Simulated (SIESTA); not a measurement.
**VO2: 6 runs along one coordinate**

System: VO2 (12 atoms in the cell).
Method: Kohn-Sham DFT of a periodic cell, PW91, PseudoDojo 0.4 standard NC, numerical atomic orbitals, spin-polarised (SIESTA 5.4.2).

The 6 runs differ only in the geometry, by an even scaling of the cell at fixed fractional positions. The structure derives from a Materials Project entry.

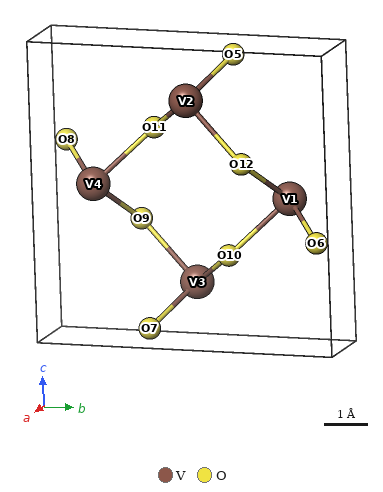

Figure 1. The structure of run 4 (ball-and-stick view of the cell of the calculation, seen slightly off an axis; atoms are numbered from 1 in the order of the input).

**Input of run 4**
```
SystemName                      VO2
SystemLabel                     VO2
NumberOfSpecies                 2
NumberOfAtoms                   12
%block ChemicalSpeciesLabel
  1  23 V
  2   8 O
%endblock ChemicalSpeciesLabel

LatticeConstant                 1.0 Ang
%block LatticeVectors
     2.9329758316     0.0000000000     0.0000000000
     1.1360450753     7.2714389683     0.0000000000
     1.2852847773    -0.0014234636     7.3028941829
%endblock LatticeVectors
AtomicCoordinatesFormat         Fractional
%block AtomicCoordinatesAndAtomicSpecies
     0.3329010000     0.8188680000     0.4814250000  1  V
     0.8263880000     0.5185210000     0.8194710000  1  V
     0.1736120000     0.4814790000     0.1805290000  1  V
     0.6670990000     0.1811320000     0.5185750000  1  V
     0.2148120000     0.6341700000     0.9461700000  2  O
     0.8240000000     0.9461110000     0.3663330000  2  O
     0.7851880000     0.3658300000     0.0538300000  2  O
     0.1760000000     0.0538890000     0.6336670000  2  O
     0.1300160000     0.2962240000     0.3805010000  2  O
     0.5186040000     0.6210170000     0.2937060000  2  O
     0.4813960000     0.3789830000     0.7062940000  2  O
     0.8699840000     0.7037760000     0.6194990000  2  O
%endblock AtomicCoordinatesAndAtomicSpecies

%block kgrid.MonkhorstPack
    6   0   0  0.0
    0   3   0  0.0
    0   0   3  0.0
%endblock kgrid.MonkhorstPack
XC.Functional                   GGA
XC.Authors                      PW91
PAO.BasisSize                   DZP
PAO.EnergyShift                 0.002 Ry
Mesh.Cutoff                     800 Ry
Spin                            polarized
%block DM.InitSpin
    1   2.000
    2   2.000
    3   2.000
    4   2.000
    5   0.000
    6   0.000
    7   0.000
    8   0.000
    9   0.000
   10   0.000
   11   0.000
   12   0.000
%endblock DM.InitSpin
OccupationFunction              FD
ElectronicTemperature           0.05 eV
MaxSCFIterations                200
SCF.MustConverge                false
SCF.Mixer.Method                Pulay
SCF.Mixer.Weight                0.1
SCF.Mixer.History               10
SCF.DM.Tolerance                5.0e-05
SCF.H.Tolerance                 1.0e-03 eV
WriteForces                     true
Charge.Mulliken                 end
```

Command:
```bash
siesta < VO2.fdf > VO2.out 2>&1
```

Lattice vectors (Å) and fractional positions of run 4:
```
   2.932976    0.000000    0.000000
   1.136045    7.271439    0.000000
   1.285285   -0.001423    7.302894
V   0.332901  0.818868  0.481425
V   0.826388  0.518521  0.819471
V   0.173612  0.481479  0.180529
V   0.667099  0.181132  0.518575
O   0.214812  0.634170  0.946170
O   0.824000  0.946111  0.366333
O   0.785188  0.365830  0.053830
O   0.176000  0.053889  0.633667
O   0.130016  0.296224  0.380501
O   0.518604  0.621017  0.293706
O   0.481396  0.378983  0.706294
O   0.869984  0.703776  0.619499
```

Run 5 differs from it as follows:
```diff
-     2.9329758316     0.0000000000     0.0000000000
-     1.1360450753     7.2714389683     0.0000000000
-     1.2852847773    -0.0014234636     7.3028941829
+     2.9524000787     0.0000000000     0.0000000000
+     1.1435687719     7.3195955967     0.0000000000
+     1.2937968451    -0.0014328908     7.3512591300
```

**Results, with one run withheld**

```csv
run,volume per atom (Å³),"free energy per atom, from the lowest run given (meV)",pressure (GPa)
1,12.200,7.59,6.56
2,12.460,0.51,2.26
3,12.719,0.00,−1.58
4,12.979,5.38,−5.00
5,13.239,?,?
6,13.498,31.38,−10.82
```

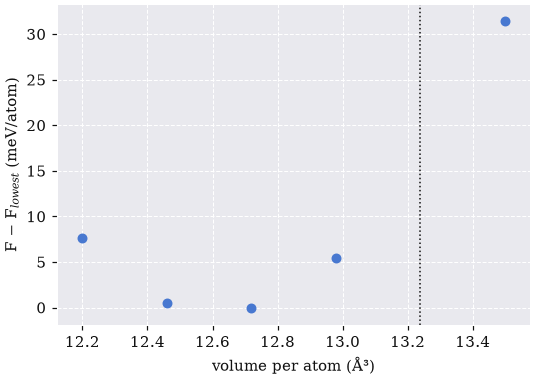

Figure 2. Free energy per atom of the runs given; the dotted line marks run 5.

Estimate the energy of run 5 from the others.

A cubic polynomial in V^(−2/3) (the Birch–Murnaghan form), fitted to the 5 runs given, misses them by under 0.01 meV per atom. With x = V^(−2/3) − 0.18315 Å⁻², it reads F = 0.4504 − 1373.4 x + 4.775e+05 x² + 4.3392e+05 x³ (meV per atom). At run 5 it gives 16.04 meV per atom, and the run itself gives 16.03. The slope of the fit gives a pressure −dF/dV of −8.09 GPa there, and the run prints −8.08 GPa. The fit has its minimum at 12.610 Å³ per atom, where V d²F/dV² gives 184 GPa. Cell shape and fractional positions are held, so this is the stiffness under even scaling; the relaxed bulk modulus wasn't computed.

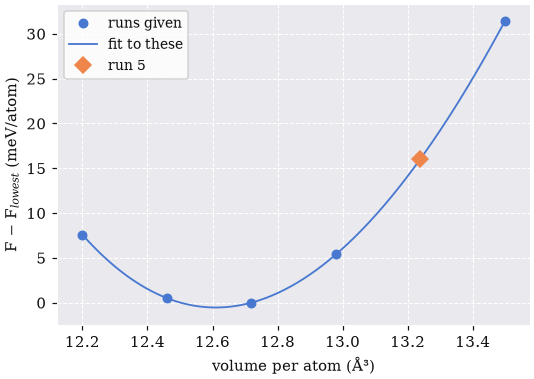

Figure 3. The fit and the withheld run.

**Some lines of the output (run 5)**
```
[...]
outcell: Cell volume (Ang**3)        :    158.8635
stepf: Fermi-Dirac step function
siesta: Etot    =    -11597.787818
siesta: FreeEng =    -11597.853516
        iscf     Eharris(eV)        E_KS(eV)     FreeEng(eV)     dDmax    Ef(eV) dHmax(eV)
siesta: E_KS(eV) =           -11651.9115
siesta: E_KS - E_eggbox =    -11651.9115
siesta: Etot    =    -11651.911508
siesta: FreeEng =    -11651.962640
siesta:         Fermi =      -6.968615
siesta: Cell volume =        158.863464 Ang**3
    Orbital volume contribution        =           8.611479 eV
```

Notes on the run: xc_check: WARNING: Pseudopotential generated with GGA PBE functional. With a small basis of atomic orbitals these values can differ much from converged plane-wave results.

Cost: 6 timed runs behind this (PW91 single point; inputs of 12 atoms) took 6 to 6.9 min of wall time each (median 6.5 min), on one thread of Arm Neoverse V2. The hosts were shared with other jobs, which can slow a run.
